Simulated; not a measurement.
# Calculations on Bi₂S₂O

**1. Relaxation**

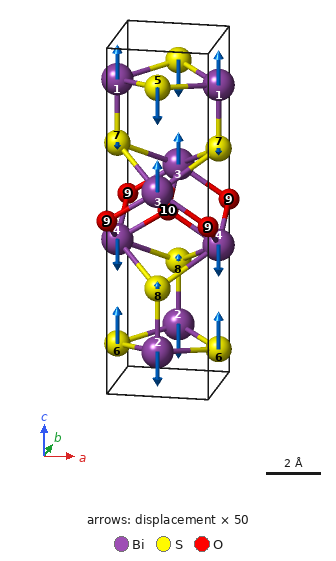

This is a relaxation of solid Bi₂S₂O (set up in P4/nmm). The starting structure is drawn; blue arrows show the displacements (the part carried along by the change of the cell is left out), magnified 50 times.

A ball-and-stick model of the cell of the calculation, seen slightly off an axis.

Case: volume × 0.94, shape and atoms relaxed.

These are results of an electronic-structure code, DFT PBEsol, scalar-relativistic, plane waves, PAW, not measurements. (plane-wave cutoff 420 eV; k-point mesh 8 × 8 × 2; occupations gaussian; smearing width 0.02 eV; no spin polarisation; cell relaxed at fixed volume; force threshold 0.01 eV/Å; at most 30 steps)

**What did the optimiser do to the structure, and how much energy did it gain?**

The largest moves relative to the cell, 0.029 Å, are those of S5 and S6. S6 goes along +c. By element the largest moves are S 0.029 Å, Bi 0.027 Å. O stays in place. The drawn cell changes at constant volume: a = b 3.871 → 3.888 Å (+0.4 %), c 13.459 → 13.339 Å (−0.9 %). Near-neighbour distances that change, for instance: Bi1–S6 3.174 → 3.148 Å, Bi3–O10 2.303 → 2.318 Å, Bi1–S7 2.473 → 2.483 Å, Bi1–S5 2.755 → 2.761 Å. Bond angles that change, for instance: S6–Bi2–S6 166.8° → 169.3°, Bi2–S6–Bi2 166.8° → 169.3°. The space group stays P4/nmm (No. 129). Over 4 accepted moves (5 points after the start) the energy falls by 17.3 meV per cell of the calculation. The largest force component goes from 0.37 to 0.0093 eV/Å. The pressure goes from 5.49 to 4.57 GPa. The SCF was repeated once at an unchanged geometry on a basis and grid sized afresh for the cell, which shifted the energy by 0.1 meV per cell of the calculation at most. The run took 67 s on 2 threads of Arm Neoverse V2 (shared host), peak memory 0.64 GiB.

**2. Relaxation**

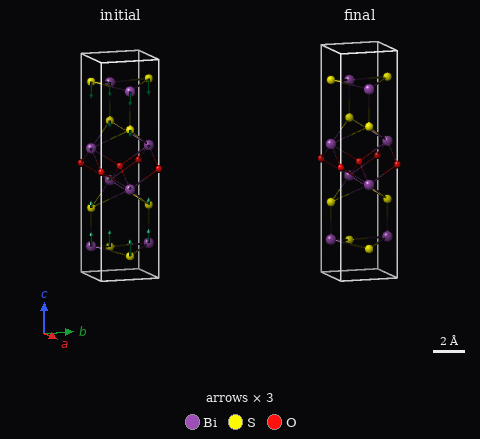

The structure of crystalline Bi₂S₂O (set up in P4/nmm) before (left) and after (right) a relaxation, at one scale. The green arrows give the displacements (the part carried along by the change of the cell is left out), magnified 3 times.

A ball-and-stick model of the cell of the calculation, seen slightly off an axis.

Case: volume × 1.10, shape and atoms relaxed.

These are results of an electronic-structure code, DFT PBEsol, scalar-relativistic, plane waves, PAW, not measurements. (plane-wave cutoff 420 eV; k-point mesh 8 × 8 × 2; occupations gaussian; smearing width 0.02 eV; no spin polarisation; cell relaxed at fixed volume; force threshold 0.01 eV/Å; at most 30 steps)

Describe what moved and what it gained.

The energy falls by 10.4 meV per atom in 6 accepted moves (7 points after the start). Largest force component: 0.38 eV/Å at the start, 0.0028 eV/Å at the end. The pressure goes from −5.62 to −1.39 GPa. At 1 point the geometry stayed and the basis and grid were re-selected for the new cell (energy shift of 0.3 meV per atom at most each time). The largest moves relative to the cell, 0.41 Å, are those of S atoms. Largest moves by element: S 0.41 Å, Bi 0.35 Å. O stays in place. The drawn cell changes at constant volume: a = b 4.021 → 3.943 Å (−2.0 %), c 14.594 → 15.180 Å (+4.0 %). Near-neighbour distances that change, for instance: Bi–S 3.180 → 3.099 Å, Bi–S 2.881 → 2.820 Å, Bi–S 2.564 → 2.505 Å, Bi–O 2.380 → 2.341 Å. The space group stays P4/nmm (No. 129). The run took 100 s on 2 threads of Arm Neoverse V2, with other jobs on the host, peak memory 0.69 GiB.

Limits of the set-up: without a dispersion correction the spacing of layers or molecules that only dispersion holds together is unreliable.

**3. A change**

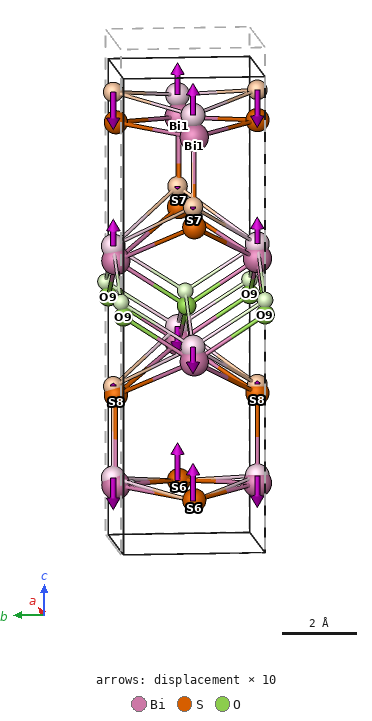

Solid Bi₂S₂O (set up in P4/nmm), drawn pale, and a changed version of it, drawn solid. The purple arrows show how the atoms are displaced (without the part that the change of the cell carries along), magnified 10 times. Style: ball-and-stick. Shown: the cell of the calculation, from a free direction.

Computed with DFT PBEsol, scalar-relativistic, plane waves, PAW. (plane-wave cutoff 420 eV; k-point mesh 8 × 8 × 2; occupations gaussian; smearing width 0.02 eV; no spin polarisation)

What was done to the structure, and with what result?

The volume is changed by −9.0 %. The cell's shape and the atoms are relaxed at that volume. It costs 41.2 meV per atom. The pressure goes from 0.0 to 7.4 GPa. Cell: a = b 3.934 → 3.866 Å (−1.7 %), c 13.864 → 13.060 Å (−5.8 %). Volume −9.0 %. The largest moves relative to the cell, 0.11 Å, are those of S atoms. By element the largest moves are S 0.11 Å, Bi 0.09 Å. O stays in place. Among the bonded contacts that change: Bi–S 3.276 → 3.103 Å, Bi–S 3.083 → 2.972 Å, Bi–S 2.808 → 2.739 Å, Bi–S 2.513 → 2.467 Å. The space group stays P4/nmm (No. 129).
